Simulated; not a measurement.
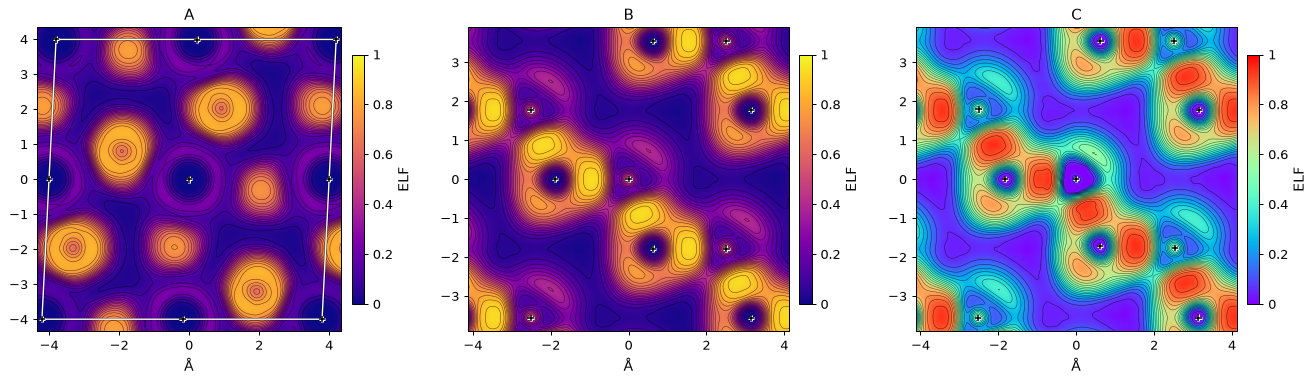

The ELF of 3 systems, each on a plane through atoms (crosses mark nuclei in the plane).

These are results of DFT PBEsol, scalar-relativistic, plane waves, PAW, not measurements.

System 1: ZnIn15O24 (cell with a defect), the (100) plane of the calculation cell. Spin-polarised.

```yaml
crystal:
  lattice:
    - [-5.51244, -3.18261, 4.84570]
    - [5.51244, -3.18261, 4.84570]
    - [0.00000, 6.36521, 4.84570]
  atoms:
    - { symbol: Zn, position: [0.64276, 0.64276, 0.64276] }
    - { symbol: In, position: [0.14308, 0.14232, 0.64421] }
    - { symbol: In, position: [0.14232, 0.64421, 0.14308] }
    - { symbol: In, position: [0.64421, 0.14308, 0.14232] }
    - { symbol: In, position: [0.85364, 0.85364, 0.85364] }
    - { symbol: In, position: [0.36038, 0.36004, 0.85648] }
    - { symbol: In, position: [0.36004, 0.85648, 0.36038] }
    - { symbol: In, position: [0.85648, 0.36038, 0.36004] }
    - { symbol: In, position: [0.35738, 0.35738, 0.35738] }
    - { symbol: In, position: [0.85418, 0.85510, 0.36198] }
    - { symbol: In, position: [0.85510, 0.36198, 0.85418] }
    - { symbol: In, position: [0.36198, 0.85418, 0.85510] }
    - { symbol: In, position: [0.14199, 0.14199, 0.14199] }
    - { symbol: In, position: [0.64234, 0.64172, 0.14500] }
    - { symbol: In, position: [0.64172, 0.14500, 0.64234] }
    - { symbol: In, position: [0.14500, 0.64234, 0.64172] }
    - { symbol: O, position: [0.60212, 0.24966, 0.39696] }
    - { symbol: O, position: [0.10235, 0.75115, 0.39825] }
    - { symbol: O, position: [0.10056, 0.25242, 0.89781] }
    - { symbol: O, position: [0.60423, 0.74391, 0.89704] }
    - { symbol: O, position: [0.24966, 0.39696, 0.60212] }
    - { symbol: O, position: [0.74391, 0.89704, 0.60423] }
    - { symbol: O, position: [0.75115, 0.39825, 0.10235] }
    - { symbol: O, position: [0.25242, 0.89781, 0.10056] }
    - { symbol: O, position: [0.39696, 0.60212, 0.24966] }
    - { symbol: O, position: [0.89781, 0.10056, 0.25242] }
    - { symbol: O, position: [0.89704, 0.60423, 0.74391] }
    - { symbol: O, position: [0.39825, 0.10235, 0.75115] }
    - { symbol: O, position: [0.40525, 0.74500, 0.60356] }
    - { symbol: O, position: [0.89814, 0.24792, 0.60203] }
    - { symbol: O, position: [0.89679, 0.74953, 0.10219] }
    - { symbol: O, position: [0.39852, 0.25076, 0.10125] }
    - { symbol: O, position: [0.60356, 0.40525, 0.74500] }
    - { symbol: O, position: [0.10219, 0.89679, 0.74953] }
    - { symbol: O, position: [0.10125, 0.39852, 0.25076] }
    - { symbol: O, position: [0.60203, 0.89814, 0.24792] }
    - { symbol: O, position: [0.74500, 0.60356, 0.40525] }
    - { symbol: O, position: [0.25076, 0.10125, 0.39852] }
    - { symbol: O, position: [0.24792, 0.60203, 0.89814] }
    - { symbol: O, position: [0.74953, 0.10219, 0.89679] }
```

System 2: SiC, the (100) plane of the calculation cell. Space group F-43m; a structure from a database of computed crystals, not necessarily the ambient phase.

```yaml
crystal:
  lattice:
    - [-4.35679, -4.35679, 4.35679]
    - [4.35679, -4.35679, -4.35679]
    - [4.35679, 4.35679, 4.35679]
  atoms:
    - { symbol: Si, position: [0.25000, 0.75000, 0.25000] }
    - { symbol: Si, position: [0.00000, 0.75000, 0.50000] }
    - { symbol: Si, position: [0.50000, 0.50000, 0.25000] }
    - { symbol: Si, position: [0.25000, 0.50000, 0.50000] }
    - { symbol: Si, position: [0.00000, 0.50000, 0.75000] }
    - { symbol: Si, position: [0.75000, 0.75000, 0.75000] }
    - { symbol: Si, position: [0.50000, 0.75000, 0.00000] }
    - { symbol: Si, position: [0.00000, 0.00000, 0.25000] }
    - { symbol: Si, position: [0.75000, 0.25000, 0.25000] }
    - { symbol: Si, position: [0.50000, 0.25000, 0.50000] }
    - { symbol: Si, position: [0.25000, 0.25000, 0.75000] }
    - { symbol: Si, position: [0.00000, 0.25000, 0.00000] }
    - { symbol: Si, position: [0.75000, 0.50000, 0.00000] }
    - { symbol: Si, position: [0.75000, 0.00000, 0.50000] }
    - { symbol: Si, position: [0.50000, 0.00000, 0.75000] }
    - { symbol: Si, position: [0.25000, 0.00000, 0.00000] }
    - { symbol: C, position: [0.25000, 0.50000, 0.25000] }
    - { symbol: C, position: [0.00000, 0.50000, 0.50000] }
    - { symbol: C, position: [0.50000, 0.25000, 0.25000] }
    - { symbol: C, position: [0.25000, 0.25000, 0.50000] }
    - { symbol: C, position: [0.00000, 0.25000, 0.75000] }
    - { symbol: C, position: [0.75000, 0.50000, 0.75000] }
    - { symbol: C, position: [0.50000, 0.50000, 0.00000] }
    - { symbol: C, position: [0.00000, 0.75000, 0.25000] }
    - { symbol: C, position: [0.75000, 0.00000, 0.25000] }
    - { symbol: C, position: [0.50000, 0.00000, 0.50000] }
    - { symbol: C, position: [0.25000, 0.00000, 0.75000] }
    - { symbol: C, position: [0.00000, 0.00000, 0.00000] }
    - { symbol: C, position: [0.75000, 0.25000, 0.00000] }
    - { symbol: C, position: [0.75000, 0.75000, 0.50000] }
    - { symbol: C, position: [0.50000, 0.75000, 0.75000] }
    - { symbol: C, position: [0.25000, 0.75000, 0.00000] }
```

System 3: Si15PC16 (cell charge +1, with a compensating background) (cell with a defect), the (010) plane of the calculation cell. 

Match each panel to its system.

Panel A is system 1, ZnIn15O24: the plane holds Zn and In. Panel B is system 2, SiC: the plane holds Si and C. Si–C (1.89 Å): the ELF peaks at about 0.95 between the atoms, as expected for a covalent bond. Panel C is system 3, Si15PC16: the plane holds P, Si and C. P–C (1.82 Å): the ELF peaks at about 0.95 between the atoms (a shared electron pair).

Wall-clock times: PBEsol single point (32 atoms), 2.8 s; PBEsol relaxation (2 runs, 32 to 40 atoms), 5.4 to 84 s each. They ran on 8 threads of Arm Neoverse N1 or Arm Neoverse V1. Launch command: `dft run input.yaml --threads 8 --pin off --max-ram 16384MiB --backend cpu --events-out ev --progress --plain --runs-dir out`. This isn't a like-for-like benchmark. The hosts were shared, and the program was a development build.
